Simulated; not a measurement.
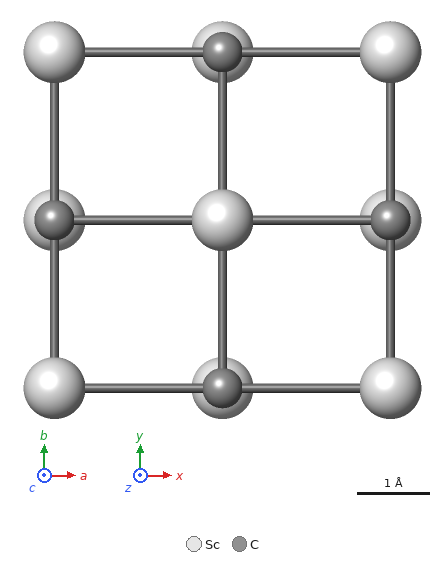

Energy scan for solid ScC (Fm-3m), in which the cell is strained in shear in the xy plane, with the atoms kept at their fractional coordinates. x, y and z are the Cartesian axes of the input. The picture shows the reference cell. A ball-and-stick model of the conventional cell (4 times the calculation's cell), seen along the c axis. Lengths and directions refer to the drawn axes.

Level of theory: DFT PBE, scalar-relativistic, plane waves, PAW. Set-up: plane-wave cutoff 420 eV; k-point mesh 18 × 18 × 18; occupations gaussian; smearing width 0.15 eV; no spin polarisation. Energies (free energies at the smearing named) are counted from the cell as listed in its source, which wasn't relaxed.

The input:
```yaml
crystal:
  lattice:
    - [0.0, 2.342873, 2.342873]
    - [2.342873, 0.0, 2.342873]
    - [2.342873, 2.342873, 0.0]
  atoms:
    - { symbol: Sc, position: [0.0, 0.0, 0.0] }
    - { symbol: C, position: [0.5, 0.5, 0.5] }
basis:
  ecutwfc: 420
kpoints:
  mp_grid: { grid: [18, 18, 18] }
hamiltonian:
  xc: pbe
scf:
  occupations: { method: gaussian, width: 0.15 }
output:
  forces: true
  stress: true
  eigenvalues: true
```

> Predict the energy profile (the strain: −0.020, −0.010, 0.000, 0.005, 0.015).

```
engineering shear strain  E − E(ref) (meV/atom)
                  −0.020                   0.93
                  −0.010                   0.24
                   0.000                   0.00
                   0.005                   0.06
                   0.015                   0.53
```

Of the computed points the lowest is at the strain 0.00, 0.00 meV/atom. The curvature at zero strain, (1/V) d²E/dε², is about 58 GPa; it is C₆₆ with clamped ions. The distortion takes the space group from Fm-3m to Immm. At the strain −0.02 the cell of the drawing goes γ 90.0° → 91.1°.

Run times: 5 of the runs behind this (PBE single point; inputs of 2 atoms) needed 2.3 to 9.4 s of wall time each (median 9.4 s), on one thread (processor not recorded). The program was a development build.
